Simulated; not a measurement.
Nudged elastic band of Ti16H (part 1 of 2)

The run: nudged elastic band of Ti16H (defect cell, 17 atoms in the cell). Method and program: DFT PBE, scalar-relativistic, plane waves, PAW, no spin polarisation.

The structure derives from an entry of the Crystallography Open Database. It belongs to a series of runs on one base structure; here: climbing-image band for the jump of H by 1.14 A. Figures and captions count atoms from 1; the log counts them from 0 in places.

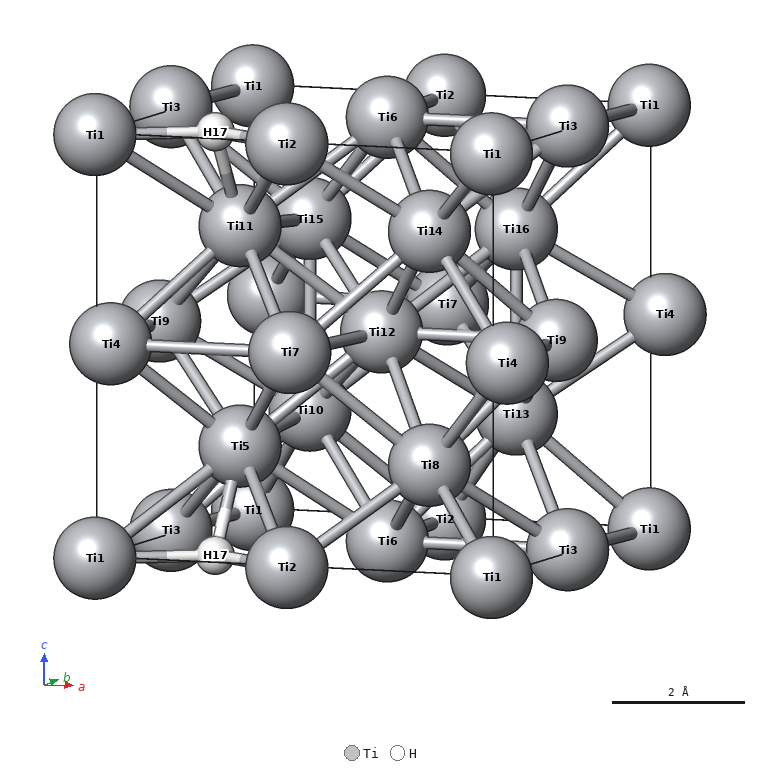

*The structure as given in the input (ball-and-stick view of the cell of the calculation, seen slightly off an axis; atoms are numbered from 1 in the order of the input). An atom can appear more than once, as a periodic image.*

## Key numbers

| quantity | value |
| --- | --- |
| outcome | converged |
| highest image above the start | 0.179 eV |
| highest image above the end | 0.179 eV |
| electrons treated | 193 |
| hardware | 4 threads of Arm Neoverse V2, 24 GiB of memory available, shared host |
| wall time | 28 min (CPU time 72 min) |
| peak memory | 4.1 GiB |

## Notes

The order of the saddle point was not checked.

## The input
```yaml
crystal:
  lattice:
    - [6.5110110518, 0.0, 0.0]
    - [0.0, 6.5110110518, 0.0]
    - [0.0, 0.0, 6.5110110518]
  atoms:
    - { symbol: Ti, position: [0.0080212041, -0.0307119097, -1.24309e-05] }
    - { symbol: Ti, position: [0.4919233644, -0.0306601071, 1.02458e-05] }
    - { symbol: Ti, position: [-0.0228352923, 0.5288805829, -7.697e-07] }
    - { symbol: Ti, position: [0.0244174497, 0.0284330252, 0.5000172763] }
    - { symbol: Ti, position: [0.2499812986, 0.2814220641, 0.2397683631] }
    - { symbol: Ti, position: [0.5228732445, 0.5288835654, -3.4773e-06] }
    - { symbol: Ti, position: [0.4756341118, 0.0284886643, 0.4999919349] }
    - { symbol: Ti, position: [0.7500377061, 0.2247957779, 0.2239113496] }
    - { symbol: Ti, position: [-0.0298172269, 0.4747353629, 0.5000007697] }
    - { symbol: Ti, position: [0.250003125, 0.7243399256, 0.2739384429] }
    - { symbol: Ti, position: [0.2499858944, 0.281419827, 0.760202974] }
    - { symbol: Ti, position: [0.5298145272, 0.4747295462, 0.5000043226] }
    - { symbol: Ti, position: [0.749996875, 0.775214185, 0.2815285106] }
    - { symbol: Ti, position: [0.7500357171, 0.2247948742, 0.7761110638] }
    - { symbol: Ti, position: [0.2500162788, 0.7243529555, 0.726065225] }
    - { symbol: Ti, position: [0.7499796462, 0.7752042221, 0.7184699319] }
    - { symbol: H, position: [0.2499747267, 0.1236879357, -1.55629e-05] }
basis:
  ecutwfc: 420
  xc_grid: 2
kpoints:
  mp_grid: { grid: [4, 4, 4], shift: [0.5, 0.5, 0.5] }
hamiltonian:
  xc: pbe
scf:
  occupations: { method: gaussian, width: 0.1 }
output:
  forces: true
neb:
  images: 5
  f_tol: 0.05
  max_iterations: 70
  order_check: false
  final_atoms:
    - { symbol: Ti, position: [0.0080212041, -1.24309e-05, 0.0307119097] }
    - { symbol: Ti, position: [0.4919233644, 1.02458e-05, 0.0306601071] }
    - { symbol: Ti, position: [0.0244174497, 0.5000172763, -0.0284330252] }
    - { symbol: Ti, position: [-0.0228352923, -7.697e-07, 0.4711194171] }
    - { symbol: Ti, position: [0.250003125, 0.2739384429, 0.2756600744] }
    - { symbol: Ti, position: [0.4756341118, 0.4999919349, -0.0284886643] }
    - { symbol: Ti, position: [0.5228732445, -3.4773e-06, 0.4711164346] }
    - { symbol: Ti, position: [0.749996875, 0.2815285106, 0.224785815] }
    - { symbol: Ti, position: [-0.0298172269, 0.5000007697, 0.5252646371] }
    - { symbol: Ti, position: [0.2500162788, 0.726065225, 0.2756470445] }
    - { symbol: Ti, position: [0.2499812986, 0.2397683631, 0.7185779359] }
    - { symbol: Ti, position: [0.5298145272, 0.5000043226, 0.5252704538] }
    - { symbol: Ti, position: [0.7499796462, 0.7184699319, 0.2247957779] }
    - { symbol: Ti, position: [0.7500377061, 0.2239113496, 0.7752042221] }
    - { symbol: Ti, position: [0.2499858944, 0.760202974, 0.718580173] }
    - { symbol: Ti, position: [0.7500357171, 0.7761110638, 0.7752051258] }
    - { symbol: H, position: [0.2499747267, -1.55629e-05, -0.1236879357] }
```

Launch command:
```bash
dft run input.yaml --threads 4 --pin off --max-ram 10240MiB --backend cpu --events-out ev --progress --plain --runs-dir out
```

## Output
```
Warning: neb: disabling space-group detection — the band's intermediate images generally break the endpoint symmetry, so no spatial operation reduces the k-mesh or symmetrises the density, except that a semilocal band can use its path's symmetry ahead of convergence; time reversal is kept, so that k and −k are solved as one point where they differ and the mesh holds both, and exact exchange and, on two spinor components, a DFT+U term hold to it where the run has them: on two components no moment then forms, and a state that bears one, which a typed moment (crystal.atoms[].spin; refused beside efield: under a hybrid functional) reaches, can lie lower, under hf by electronvolts; crystal.symmetry.detect: false (a key that needs symmetry detection or time reversal refuses this as the deck is read) with time_reversal: false beside it drops time reversal too
Engine: dft, aarch64-unknown-linux-gnu
Pseudopotentials: kind: paw
Pseudopotential: Ti, paw, valence charge 12, recommended cutoff 420 eV (normal), Ti.paw
Pseudopotential: H, paw, valence charge 1, recommended cutoff 420 eV (normal), H.paw
Functional definition: PBE
  parameter kappa = 0.804
  parameter beta = 0.06672455060314922
  exchange = pbe_x(kappa = kappa, mu = beta*pi^2/3)
  correlation = pbe_c(beta = beta)
parallel-image band execution: 4 concurrent image workers
NEB image 0
Crystal: 17 atoms, lattice volume = 276.023 Å³
Basis set: ecut = 420 eV, 5449 PW (Γ), exchange–correlation on 90×90×90 points (8 copies of the dense FFT grid, shifted against one another)
Bands: 116, of which v1, the nominal top of the filled ones, is band 97 counted from 1 (96 counted from 0)
Symmetry: 1 space group operations
k-points: 32 of 64 (time reversal used)
Non-local potential: Ti, projectors of the file, l = 0: 3, l = 1: 2, l = 2: 3, l = 3: 1
Non-local potential: H, projectors of the file, l = 0: 2, l = 1: 1
PAW form: soft (Blöchl's): semilocal exchange-correlation on the pseudo side does not see the compensation charge
PAW one-centre angular grid: Ti, 590 points (default); XC on 64 Gauss nodes
PAW one-centre angular grid: H, 110 points (default); XC on 64 Gauss nodes
Initial density: superposition of atomic densities (neutral atoms: chi_scale 0, normalization atom), corrected by the library's trained network
Initial wavefunctions: pseudopotential atomic-orbital guess
Functional: x = pbe(κ = 0.804, μ = 0.2195149727645171), c = pbe(β = 0.06672455060314922)
SCF iter   1: F=—  HF=-40010.323960 eV  |F-HF|=—  |Δ(HF+E_count)|=         —  Δρ=7.10e-3  dr2=2.36e-1  ethr=1.77e-3  ⟨swp⟩=7.3  Hψ=15490  notcnv=0
preconditioner: auto → Kerker (q_TF=auto, 2.570 Å⁻¹)  [metal: Δε(μ)=0.003 eV  Ē_g=2.438 eV  σ=0.100 eV  W_gap=0.02  n_scr=80 (ndim 8)  ℏωp=18.0 eV  f_vac=0.000  D(μ)=25.80/eV (n_scr^D=340)]
SCF iter   2: F=—  HF=-40010.310787 eV  |F-HF|=—  |Δ(HF+E_count)|=   1.32e-2  Δρ=3.45e-3  dr2=4.23e-2  ethr=1.22e-4  ⟨swp⟩=1.3  Hψ=4302  notcnv=0
SCF iter   3: F=—  HF=-40010.308854 eV  |F-HF|=—  |Δ(HF+E_count)|=   1.93e-3  Δρ=8.47e-4  dr2=1.98e-3  ethr=2.19e-5  ⟨swp⟩=2.0  Hψ=4108  notcnv=0
SCF iter   4: F=—  HF=-40010.308684 eV  |F-HF|=—  |Δ(HF+E_count)|=   1.70e-4  Δρ=1.42e-4  dr2=5.96e-5  ethr=1.02e-6  ⟨swp⟩=2.0  Hψ=4568  notcnv=0
SCF iter   5: F=—  HF=-40010.308571 eV  |F-HF|=—  |Δ(HF+E_count)|=   1.13e-4  Δρ=4.46e-5  dr2=4.94e-6  ethr=3.09e-8  ⟨swp⟩=3.0  Hψ=7386  notcnv=0
SCF iter   6: F=—  HF=-40010.308571 eV  |F-HF|=—  |Δ(HF+E_count)|=   7.15e-8  Δρ=1.11e-5  dr2=3.61e-7  ethr=2.56e-9  ⟨swp⟩=3.0  Hψ=7403  notcnv=0
SCF iter   7: F=-40010.308571 eV  HF=-40010.308571 eV  |F-HF|=7.03e-8  |Δ(HF+E_count)|=   6.03e-9  Δρ=4.29e-6  dr2=8.57e-8  ethr=5.18e-11  ⟨swp⟩=4.0  Hψ=11073  notcnv=0
SCF 1 converged in 7 iterations: F = -40010.308571 eV  dr2 = 8.57e-8
  greatest PAW one-centre occupation: 0.999 electrons in one spin orbital (limit 2), on the Ti atom at site 5 (counted from 0), in its partial waves of l = 0
NSCF: frozen V_eff on 32 k-points
NEB image 6
SCF iter   1: F=—  HF=-40010.323966 eV  |F-HF|=—  |Δ(HF+E_count)|=         —  Δρ=7.10e-3  dr2=2.36e-1  ethr=1.77e-3  ⟨swp⟩=7.3  Hψ=15456  notcnv=0
SCF iter   2: F=—  HF=-40010.310784 eV  |F-HF|=—  |Δ(HF+E_count)|=   1.32e-2  Δρ=3.45e-3  dr2=4.23e-2  ethr=1.22e-4  ⟨swp⟩=1.3  Hψ=4299  notcnv=0
SCF iter   3: F=—  HF=-40010.308853 eV  |F-HF|=—  |Δ(HF+E_count)|=   1.93e-3  Δρ=8.47e-4  dr2=1.98e-3  ethr=2.19e-5  ⟨swp⟩=2.0  Hψ=4108  notcnv=0
SCF iter   4: F=—  HF=-40010.308683 eV  |F-HF|=—  |Δ(HF+E_count)|=   1.70e-4  Δρ=1.41e-4  dr2=5.85e-5  ethr=1.02e-6  ⟨swp⟩=2.0  Hψ=4568  notcnv=0
SCF iter   5: F=—  HF=-40010.308571 eV  |F-HF|=—  |Δ(HF+E_count)|=   1.12e-4  Δρ=4.44e-5  dr2=4.95e-6  ethr=3.03e-8  ⟨swp⟩=3.0  Hψ=7382  notcnv=0
SCF iter   6: F=—  HF=-40010.308571 eV  |F-HF|=—  |Δ(HF+E_count)|=   8.39e-8  Δρ=1.12e-5  dr2=3.75e-7  ethr=2.56e-9  ⟨swp⟩=3.0  Hψ=7536  notcnv=0
SCF iter   7: F=-40010.308571 eV  HF=-40010.308571 eV  |F-HF|=7.16e-8  |Δ(HF+E_count)|=   7.37e-9  Δρ=4.33e-6  dr2=8.72e-8  ethr=5.18e-11  ⟨swp⟩=4.0  Hψ=11060  notcnv=0
SCF 2 converged in 7 iterations: F = -40010.308571 eV  dr2 = 8.72e-8
[... from here on the iterations of each SCF are left out, up to the last one ...]
NSCF: frozen V_eff on 32 k-points
NEB end point (image 0): max|allowed force component| = 3.319e-3 eV/Å (the criterion of neb.relax_end_points is 1.000e-2)
NEB end point (image 6): max|allowed force component| = 3.319e-3 eV/Å (the criterion of neb.relax_end_points is 1.000e-2)
NEB image 1
preconditioner: auto → Kerker (q_TF=auto, 2.570 Å⁻¹)  [metal: Δε(μ)=0.005 eV  Ē_g=2.422 eV  σ=0.100 eV  W_gap=0.03  n_scr=80 (ndim 8)  ℏωp=18.0 eV  f_vac=0.000  D(μ)=26.55/eV (n_scr^D=340)]
SCF 3 converged in 8 iterations: F = -40010.158095 eV  dr2 = 8.11e-9
NEB image 2
preconditioner: auto → Kerker (q_TF=auto, 2.570 Å⁻¹)  [metal: Δε(μ)=0.009 eV  Ē_g=2.407 eV  σ=0.100 eV  W_gap=0.05  n_scr=80 (ndim 8)  ℏωp=18.0 eV  f_vac=0.000  D(μ)=29.03/eV (n_scr^D=388)]
SCF 4 converged in 7 iterations: F = -40009.909779 eV  dr2 = 6.24e-8
NEB image 3
preconditioner: auto → Kerker (q_TF=auto, 2.570 Å⁻¹)  [metal: Δε(μ)=0.008 eV  Ē_g=2.401 eV  σ=0.100 eV  W_gap=0.05  n_scr=80 (ndim 8)  ℏωp=18.0 eV  f_vac=0.000  D(μ)=30.44/eV (n_scr^D=436)]
SCF 5 converged in 7 iterations: F = -40009.798214 eV  dr2 = 7.59e-8
NEB image 4
preconditioner: auto → Kerker (q_TF=auto, 2.570 Å⁻¹)  [metal: Δε(μ)=0.009 eV  Ē_g=2.407 eV  σ=0.100 eV  W_gap=0.05  n_scr=80 (ndim 8)  ℏωp=18.0 eV  f_vac=0.000  D(μ)=29.05/eV (n_scr^D=388)]
SCF 6 converged in 7 iterations: F = -40009.909812 eV  dr2 = 8.76e-8
NEB image 5
SCF 7 converged in 8 iterations: F = -40010.158129 eV  dr2 = 8.15e-9
NEB iter   1: max|band force component| = 4.168e-1 eV/Å  barrier→ = 0.5104 eV  barrier← = 0.5104 eV  CI = image 3  Δτ_max = 0.1597 Å  (51 SCF iters)
NEB image 1
Initial density: handed on by an earlier stage of this run
Initial wavefunctions: those handed on with the density
preconditioner: auto → Kerker (q_TF=auto, 2.570 Å⁻¹)  [metal: Δε(μ)=0.017 eV  Ē_g=2.442 eV  σ=0.100 eV  W_gap=0.10  n_scr=80 (ndim 8)  ℏωp=18.0 eV  f_vac=0.000  D(μ)=24.84/eV (n_scr^D=304)]
SCF 8 converged in 7 iterations: F = -40010.213505 eV  dr2 = 5.73e-8
NEB image 2
preconditioner: auto → Kerker (q_TF=auto, 2.570 Å⁻¹)  [metal: Δε(μ)=0.018 eV  Ē_g=2.438 eV  σ=0.100 eV  W_gap=0.10  n_scr=80 (ndim 8)  ℏωp=18.0 eV  f_vac=0.000  D(μ)=23.05/eV (n_scr^D=256)]
SCF 9 converged in 8 iterations: F = -40010.045345 eV  dr2 = 1.25e-8
NEB image 3
preconditioner: auto → Kerker (q_TF=auto, 2.570 Å⁻¹)  [metal: Δε(μ)=0.007 eV  Ē_g=2.437 eV  σ=0.100 eV  W_gap=0.04  n_scr=80 (ndim 8)  ℏωp=18.0 eV  f_vac=0.000  D(μ)=21.77/eV (n_scr^D=250)]
SCF 10 converged in 8 iterations: F = -40009.957849 eV  dr2 = 2.11e-8
NEB image 4
SCF 11 converged in 8 iterations: F = -40010.045393 eV  dr2 = 1.25e-8
NEB image 5
SCF 12 converged in 7 iterations: F = -40010.213534 eV  dr2 = 5.72e-8
NEB iter   2: max|band force component| = 3.394e-1 eV/Å  barrier→ = 0.3507 eV  barrier← = 0.3507 eV  CI = image 3  Δτ_max = 0.0588 Å  (38 SCF iters)
[... from here on the SCF iterations and repeated set-up lines of each step are left out, up to the last step ...]
NEB image 1
SCF 13 converged in 7 iterations: F = -40010.264703 eV  dr2 = 2.64e-8
NEB image 2
SCF 14 converged in 7 iterations: F = -40010.147288 eV  dr2 = 4.41e-8
NEB image 3
SCF 15 converged in 7 iterations: F = -40010.049758 eV  dr2 = 2.57e-8
NEB image 4
SCF 16 converged in 7 iterations: F = -40010.147306 eV  dr2 = 4.40e-8
NEB image 5
SCF 17 converged in 7 iterations: F = -40010.264704 eV  dr2 = 2.64e-8
NEB iter   3: max|band force component| = 1.396e-1 eV/Å  barrier→ = 0.2588 eV  barrier← = 0.2588 eV  CI = image 3  Δτ_max = 0.1949 Å  (35 SCF iters)
NEB image 1
SCF 18 converged in 7 iterations: F = -40010.261645 eV  dr2 = 3.18e-8
NEB image 2
SCF 19 converged in 8 iterations: F = -40010.125790 eV  dr2 = 1.21e-8
NEB image 3
SCF 20 converged in 8 iterations: F = -40010.063408 eV  dr2 = 7.16e-9
NEB image 4
SCF 21 converged in 8 iterations: F = -40010.125718 eV  dr2 = 1.21e-8
NEB image 5
SCF 22 converged in 7 iterations: F = -40010.261636 eV  dr2 = 3.17e-8
NEB iter   4: max|band force component| = 4.334e-1 eV/Å  barrier→ = 0.2452 eV  barrier← = 0.2452 eV  CI = image 3  Δτ_max = 0.0992 Å  (38 SCF iters)
NEB image 1
SCF 23 converged in 7 iterations: F = -40010.278014 eV  dr2 = 4.57e-9
NEB image 2
SCF 24 converged in 8 iterations: F = -40010.197350 eV  dr2 = 7.04e-9
NEB image 3
SCF 25 converged in 7 iterations: F = -40010.105297 eV  dr2 = 2.96e-8
NEB image 4
SCF 26 converged in 8 iterations: F = -40010.197371 eV  dr2 = 7.01e-9
NEB image 5
SCF 27 converged in 7 iterations: F = -40010.278005 eV  dr2 = 4.56e-9
NEB iter   5: max|band force component| = 1.525e-1 eV/Å  barrier→ = 0.2033 eV  barrier← = 0.2033 eV  CI = image 3  Δτ_max = 0.0496 Å  (37 SCF iters)
NEB image 1
SCF 28 converged in 6 iterations: F = -40010.281799 eV  dr2 = 8.01e-8
NEB image 2
SCF 29 converged in 6 iterations: F = -40010.206650 eV  dr2 = 7.35e-8
NEB image 3
SCF 30 converged in 7 iterations: F = -40010.119987 eV  dr2 = 4.79e-8
NEB image 4
SCF 31 converged in 6 iterations: F = -40010.206651 eV  dr2 = 7.34e-8
NEB image 5
SCF 32 converged in 6 iterations: F = -40010.281787 eV  dr2 = 8.01e-8
NEB iter   6: max|band force component| = 1.013e-1 eV/Å  barrier→ = 0.1886 eV  barrier← = 0.1886 eV  CI = image 3  Δτ_max = 0.0852 Å  (31 SCF iters)
NEB image 1
SCF 33 converged in 7 iterations: F = -40010.283582 eV  dr2 = 8.34e-9
NEB image 2
SCF 34 converged in 7 iterations: F = -40010.215928 eV  dr2 = 6.57e-8
NEB image 3
SCF 35 converged in 8 iterations: F = -40010.128107 eV  dr2 = 1.61e-8
NEB image 4
SCF 36 converged in 7 iterations: F = -40010.215919 eV  dr2 = 6.54e-8
NEB image 5
SCF 37 converged in 7 iterations: F = -40010.283568 eV  dr2 = 8.15e-9
NEB iter   7: max|band force component| = 7.240e-2 eV/Å  barrier→ = 0.1805 eV  barrier← = 0.1805 eV  CI = image 3  Δτ_max = 0.0243 Å  (36 SCF iters)
NEB image 1
preconditioner: auto → Kerker (q_TF=auto, 2.570 Å⁻¹)  [metal: Δε(μ)=0.009 eV  Ē_g=2.434 eV  σ=0.100 eV  W_gap=0.05  n_scr=80 (ndim 8)  ℏωp=18.0 eV  f_vac=0.000  D(μ)=23.57/eV (n_scr^D=256)]
SCF 38 converged in 6 iterations: F = -40010.285237 eV  dr2 = 1.35e-8
NEB image 2
preconditioner: auto → Kerker (q_TF=auto, 2.570 Å⁻¹)  [metal: Δε(μ)=0.005 eV  Ē_g=2.434 eV  σ=0.100 eV  W_gap=0.03  n_scr=80 (ndim 8)  ℏωp=18.0 eV  f_vac=0.000  D(μ)=24.32/eV (n_scr^D=304)]
SCF 39 converged in 6 iterations: F = -40010.219145 eV  dr2 = 2.32e-8
NEB image 3
preconditioner: auto → Kerker (q_TF=auto, 2.570 Å⁻¹)  [metal: Δε(μ)=0.010 eV  Ē_g=2.435 eV  σ=0.100 eV  W_gap=0.06  n_scr=80 (ndim 8)  ℏωp=18.0 eV  f_vac=0.000  D(μ)=25.02/eV (n_scr^D=304)]
SCF 40 converged in 6 iterations: F = -40010.129905 eV  dr2 = 8.70e-8
NEB image 4
preconditioner: auto → Kerker (q_TF=auto, 2.570 Å⁻¹)  [metal: Δε(μ)=0.005 eV  Ē_g=2.434 eV  σ=0.100 eV  W_gap=0.03  n_scr=80 (ndim 8)  ℏωp=18.0 eV  f_vac=0.000  D(μ)=24.33/eV (n_scr^D=304)]
SCF 41 converged in 6 iterations: F = -40010.219131 eV  dr2 = 2.32e-8
NEB image 5
iter 1 solved again at ethr=3.87e-6 eV; its pass at ethr=3.10e-3 eV (dr2=7.46e-3 eV) is discarded
SCF iter   1: F=—  HF=-40010.285904 eV  |F-HF|=—  |Δ(HF+E_count)|=         —  Δρ=9.03e-4  dr2=7.54e-3  ethr=3.87e-6  ⟨swp⟩=1.7  Hψ=13964  notcnv=0
SCF iter   2: F=—  HF=-40010.285436 eV  |F-HF|=—  |Δ(HF+E_count)|=   4.69e-4  Δρ=3.80e-4  dr2=1.30e-3  ethr=3.87e-6  ⟨swp⟩=1.0  Hψ=3712  notcnv=0
SCF iter   3: F=—  HF=-40010.285308 eV  |F-HF|=—  |Δ(HF+E_count)|=   1.27e-4  Δρ=9.03e-5  dr2=3.37e-5  ethr=6.72e-7  ⟨swp⟩=2.0  Hψ=3905  notcnv=0
SCF iter   4: F=—  HF=-40010.285222 eV  |F-HF|=—  |Δ(HF+E_count)|=   8.62e-5  Δρ=1.50e-5  dr2=5.78e-7  ethr=1.75e-8  ⟨swp⟩=2.0  Hψ=4728  notcnv=0
iter 5 did not close the SCF: its close was put off for the readings that it lacked (scf_convergence_deferred on its scf_iter line)
SCF iter   5: F=-40010.285222 eV  HF=-40010.285222 eV  |F-HF|=4.72e-8  |Δ(HF+E_count)|=  8.00e-11  Δρ=4.84e-6  dr2=8.05e-8  ethr=3.00e-10  ⟨swp⟩=2.4  Hψ=5266  notcnv=0
SCF iter   6: F=-40010.285222 eV  HF=-40010.285222 eV  |F-HF|=1.16e-8  |Δ(HF+E_count)|=   6.11e-9  Δρ=1.76e-6  dr2=1.33e-8  ethr=4.17e-11  ⟨swp⟩=2.0  Hψ=10662  notcnv=0
SCF 42 converged in 6 iterations: F = -40010.285222 eV  dr2 = 1.33e-8
NEB image 1
NSCF: frozen V_eff on 32 k-points
NEB image 2
NSCF: frozen V_eff on 32 k-points
NEB image 4
NSCF: frozen V_eff on 32 k-points
NEB image 5
NSCF: frozen V_eff on 32 k-points
NEB image 3
NSCF: frozen V_eff on 32 k-points
the band table was solved once a step of the walk had ended and its energy, with any forces and stress, was formed, with the checks that follow a solve (15388 applications of the Hamiltonian). They found nothing against the state; the energy, forces and stress were not computed again (output.eigenvalues in the input reference)
NEB iter   8: max|band force component| = 2.350e-2 eV/Å  barrier→ = 0.1787 eV  barrier← = 0.1787 eV  CI = image 3  Δτ_max = 0.0000 Å  (30 SCF iters)
```

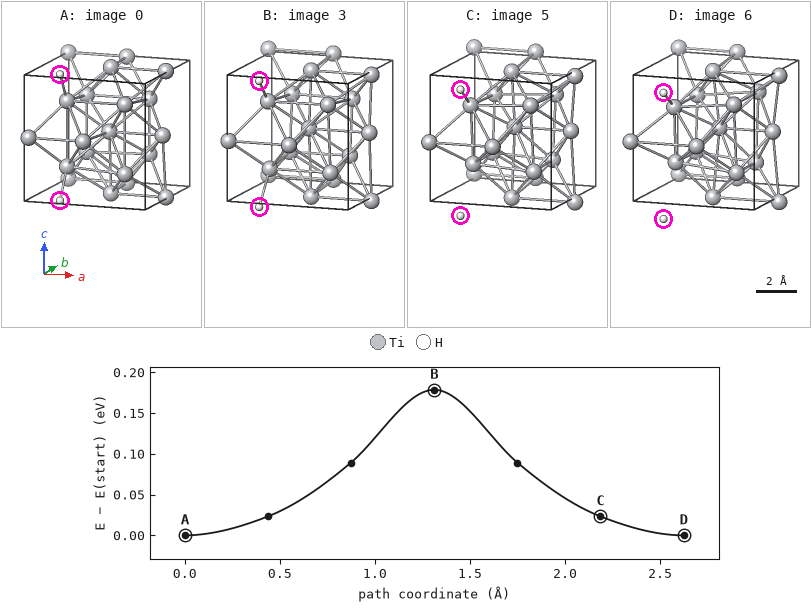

*Images of the last band (counted from 0; ball-and-stick, simulation cell, seen slightly off an axis), with the moving atom and its periodic copies ringed, above the energy along the path; the line is a cubic interpolation that uses the forces.*

The highest image is number 3, 0.179 eV above the start and 0.179 eV above the end (the climbing image); start and end have the same energy. The path is 2.62 Å long, and H17 moves most (1.14 Å). The band converged in 8 iterations.

```
SCF converged after 6 iterations
Free energy (F): -40010.129905 eV
Harris-Foulkes:  -40010.129905 eV  (|F-HF|=4.80e-8)
Internal energy: -40010.004517 eV  (E = F + TS)
E sigma→0 (E₀):  -40010.067211 eV
Entropy (-TS):   -0.125388 eV (-7.376 meV/atom)
Fermi energy:    13.347659 eV
--- Per-component energies (eV) ---
  E_band       = -2476.128725
  E_kinetic    = 4382.626242
  E_local      = -12950.602374  (includes V_loc(G=0)·N_el)
  E_nonlocal   = 133.566752
  E_hartree    = 5331.863059
  E_xc         = -1571.225310
  E_vxc        = -1966.436280  (∫ρ·V_xc dr)
  E_paw        = -16764.492718  (= ΣΔE_a)
  E_vpaw       = -2739.011205  (= ΣTr[D̂ρ^β])
  E_aug_tail   = 0.000689  (compensation charges beyond the density's cutoff)
  E_ewald      = -18571.740857
  E_smearing   = -0.125388  (= −TS)
  E_closure    = 0.000000  (closes the sum)
  Σ components = -40010.129905   (vs F -40010.129905, Δ=0.00e0)
```
